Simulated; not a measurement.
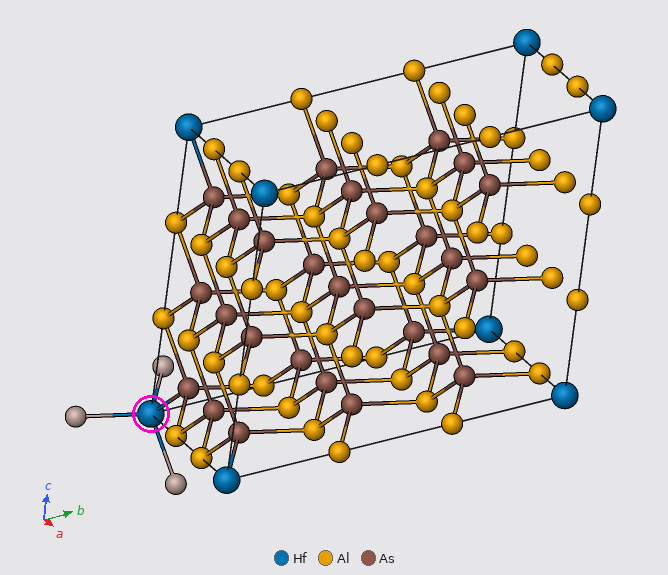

Shown here is a ball-and-stick view of the crystal, taken slightly off an axis. The parallelepiped is the simulation cell. The neighbours of the ringed atom that lie outside the box are added in fainter colours.

Pairs joined by sticks: Al–As up to 3.09 Å, As–Hf up to 3.09 Å (cut-off distances).

The composition is HfAl$_{26}$As$_{27}$.

What does the coordination shell of Al look like?

Answer. Each Al has four As in a tetrahedral arrangement.

One atom is circled. What is it, and what surrounds it?

Answer. It is the only hafnium atom in the cell, bonded to four As in a tetrahedral arrangement.

What kind of network do the bonds form?

Answer. The bonds build a three-dimensional framework.

Starting structure: a structure as deposited in the Crystallography Open Database, repeated into a supercell with a point defect put in. Earlier steps of the study, as a rule a relaxation of our own, may have changed the cell and positions, so they can lie some per cent off the listed ones. The program was used for an electronic-structure calculation on it.

At this level of theory the run's own cell isn't at rest (force components up to 0.9 eV/Å), so its distances can differ from those at equilibrium, the more so the softer the solid.

Cost: the run behind this (54 atoms in its input) took 38 s of wall time on 4 threads of Arm Neoverse V2, with a peak memory of 5.1 GiB. Command: `dft run input.yaml --threads 4 --pin off --max-ram 8192MiB --backend cpu --events-out ev --progress --plain --runs-dir out`. The host was shared, and the program was a development build.
